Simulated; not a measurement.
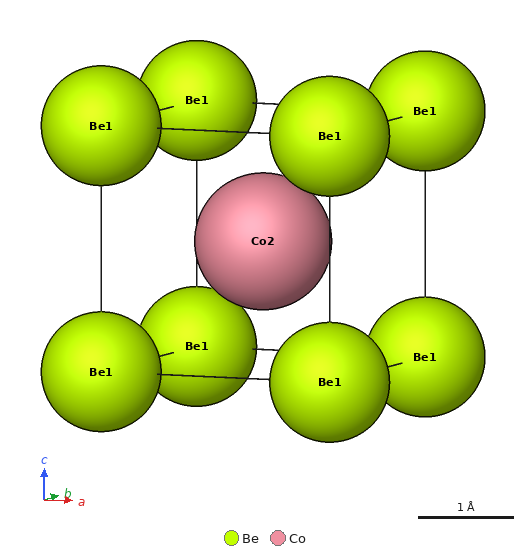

Reference structure: crystalline BeCo (set up in Pm-3m). The picture is a spheres-only view of the cell of the calculation, seen from a free direction.

The calculation used DFT, PBE, PAW with the program's default frozen-core files, scalar-relativistic. Settings: plane-wave cutoff 420 eV; k-point mesh 14 × 14 × 14; occupations fermi dirac; smearing width 0.05 eV; collinear spin.

The variant: All lengths are scaled by +0.8 % (volume +2.5 %), the atoms keeping their fractional coordinates. No relaxation follows.

> Predict the response.

Near-neighbour distances before and after: Be–Co 2.257 → 2.276 Å. The space group stays Pm-3m (No. 221). The energy rises by 7.3 meV per atom. Pressure: −2.9 GPa before, −7.3 GPa after. All forces vanish by symmetry. The absolute magnetisation per cell goes from 0.45 to 0.47 μB (net moment 0.38 and 0.39 μB).

Of two timed runs behind this (inputs of 2 atoms), the shorter took 6.9 s of wall time and the longer 16 s, on one thread (processor not recorded). The program was a development build.
